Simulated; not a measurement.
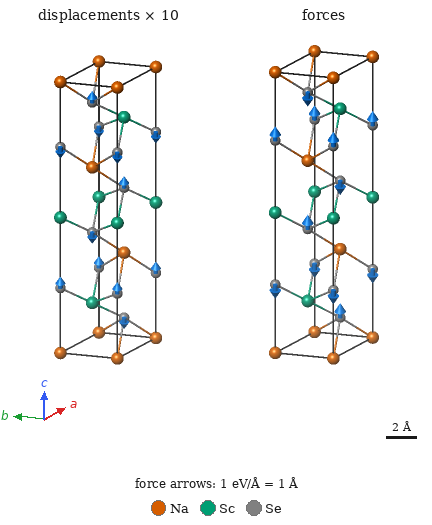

Left: a symmetric starting cell of NaScSe2, with blue arrows for the displacements applied to it (without the part that the change of the cell carries along). Right: the displaced structure with the computed forces. Besides, the cell is strained by +3.6 % along c and +2.1 % across it (volume +7.9 %). Style: ball-and-stick. Shown: the conventional cell (3 times the calculation's cell), from a free direction. Lengths and directions refer to the drawn axes.

Method: DFT PBEsol, scalar-relativistic, plane waves, PAW. Set-up: plane-wave cutoff 420 eV; k-point mesh 9 × 9 × 9; occupations gaussian; smearing width 0.02 eV; no spin polarisation.

**Where do the forces point?**

The Se atoms are displaced by 0.09 Å relative to the cell. No relaxation follows. The starting cell wasn't computed here and needn't be at equilibrium, so pressure and forces aren't due to the change alone. Near-neighbour distances before and after: Sc–Se 2.720 → 2.840 Å, Na–Se 2.981 → 3.006 Å. The space group stays R-3m (No. 166). The pressure is −5.9 GPa (not all of it need come from the change, since the unchanged cell can be under pressure at this level too). The principal stresses (compression positive) are −7.1 GPa along c and −5.4 GPa across it. The largest forces, 1.1 eV/Å, act on 2 Se atoms of the calculation's cell. The forces point straight back along the displacements (cosine −1.00).

Cost: the PBEsol single point behind this (4 atoms in its input) took 26 s (wall time) on one thread (processor not recorded). Launch command: `dft run input.yaml --threads 1 --pin off --max-ram 1331MiB --backend cpu --events-out ev --progress --plain --runs-dir out`. The program was a development build.
